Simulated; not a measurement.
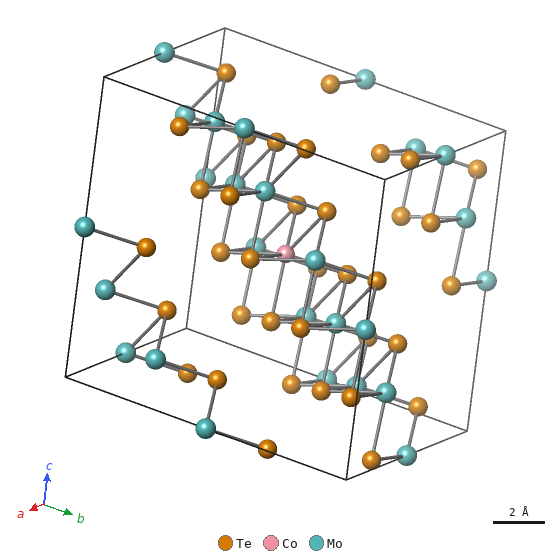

The image is a ball-and-stick drawing of a crystal, viewed slightly off an axis. Atoms at the boundary of the supercell (the box) are drawn once for each face, edge or corner they touch. The host is Te₂Mo, in a cell of 48 sites, and the cell is neutral.

Question: Name the defect and give its surroundings.

Answer: Cobalt on a molybdenum site (a substitutional impurity). It is bonded to six Te in a trigonal prismatic arrangement at about 2.7 Å.

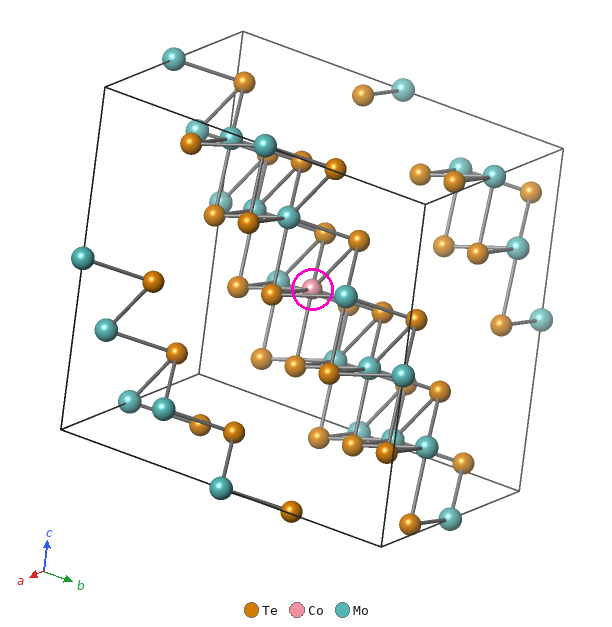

The same cell with a ring at the defect's site.

The cell started as a structure listed in the Materials Project, repeated into a supercell with a point defect put in. Earlier steps of the study, as a rule a relaxation of our own, may have changed the cell and positions, so they can lie some per cent off the listed ones. It was set up as input for a calculation with the program.

The PBE+D3(BJ) relaxation behind this (48 atoms in its input) was stopped at its time limit after 25 min of wall time on 4 threads of virtual AMD Turin (Zen 5), with a peak memory of 7.1 GiB. The machine was shared, and the program was a development build.
